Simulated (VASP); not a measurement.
This input was run:

INCAR:
```
PREC = Accurate
ENCUT = 500
EDIFF = 1E-7
ISMEAR = -1
SIGMA = 0.05
LREAL = False
LASPH = True
NELM = 60
ALGO = Fast
ISIF = 2
LWAVE = False
LCHARG = False
GGA = PE
NBANDS = 26
```

KPOINTS:
```
Automatic mesh
0
Gamma
  7 7 4
```

POSCAR:
```
CdS
1.0
    4.1500000000      0.0000000000      0.0000000000
   -2.0750000000      3.5940054257      0.0000000000
    0.0000000000      0.0000000000      6.7370000000
Cd S
2 2
Direct
    0.6666666667      0.3333333333      0.5000000000
    0.3333333333      0.6666666667      0.0000000000
    0.6666666667      0.3333333333      0.8750000000
    0.3333333333      0.6666666667      0.3750000000
```

KPOINTS_OPT:
```
path GMKGALHA,LM,KH
10
line-mode
reciprocal
 0.0000000000  0.0000000000  0.0000000000  G
 0.5000000000  0.0000000000  0.0000000000  M

 0.5000000000  0.0000000000  0.0000000000  M
 0.3333333333  0.3333333333  0.0000000000  K

 0.3333333333  0.3333333333  0.0000000000  K
 0.0000000000  0.0000000000  0.0000000000  G

 0.0000000000  0.0000000000  0.0000000000  G
 0.0000000000  0.0000000000  0.5000000000  A

 0.0000000000  0.0000000000  0.5000000000  A
 0.5000000000  0.0000000000  0.5000000000  L

 0.5000000000  0.0000000000  0.5000000000  L
 0.3333333333  0.3333333333  0.5000000000  H

 0.3333333333  0.3333333333  0.5000000000  H
 0.0000000000  0.0000000000  0.5000000000  A

 0.5000000000  0.0000000000  0.5000000000  L
 0.5000000000  0.0000000000  0.0000000000  M

 0.3333333333  0.3333333333  0.0000000000  K
 0.3333333333  0.3333333333  0.5000000000  H
```

System: wurtzite CdS, space group P6_3mc, 4 atoms in the cell.

Computed with VASP 6.6.1: PBE, VASP PAW PBE potentials, release 54 (Cd, S), no spin polarisation, no spin-orbit coupling, 7×7×4 k mesh, 500 eV cutoff, Fermi-Dirac smearing of 0.05 eV.

What will the band structure look like? The path is Γ–M–K–Γ–A–L–H–A|L–M|K–H.

The bands leave a gap. The gap along this path is 1.20 eV and direct: both edges lie at Γ. Two bands meet at the valence-band top at Γ: it is doubly degenerate (spin aside). The next level lies only 0.04 eV lower. The top valence band spans 1.6 eV and the lowest conduction band 3.7 eV. The direct gaps are 6.25 eV at K, 4.44 eV at M and 1.20 eV at Γ.

LDA, GGA and most meta-GGA functionals understate gaps.

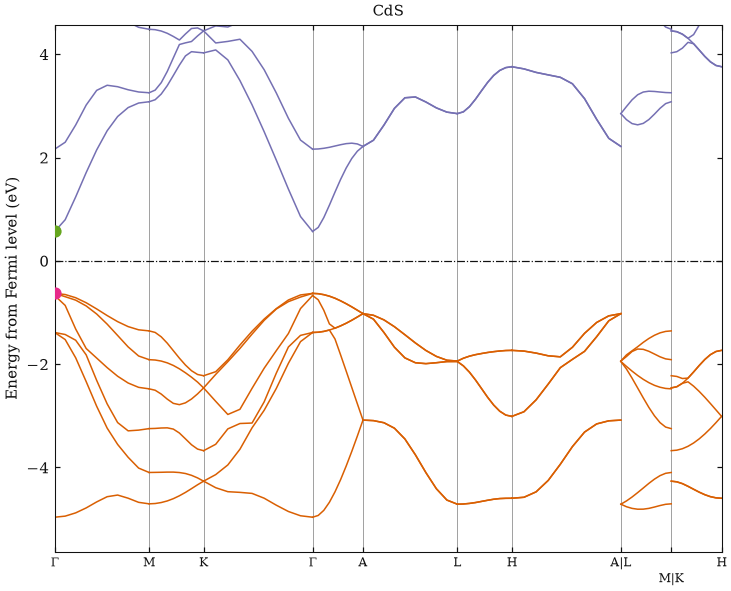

Band structure. Energies are counted from the Fermi level.

Run time: the PBE band structure behind this (4 atoms in its input) needed 2.3 min of wall time on one MPI rank of Intel Xeon Platinum 8375C (Ice Lake). Command: `mpirun -np 1 vasp_std > vasp.out`. The host was shared with other jobs, which can slow a run.
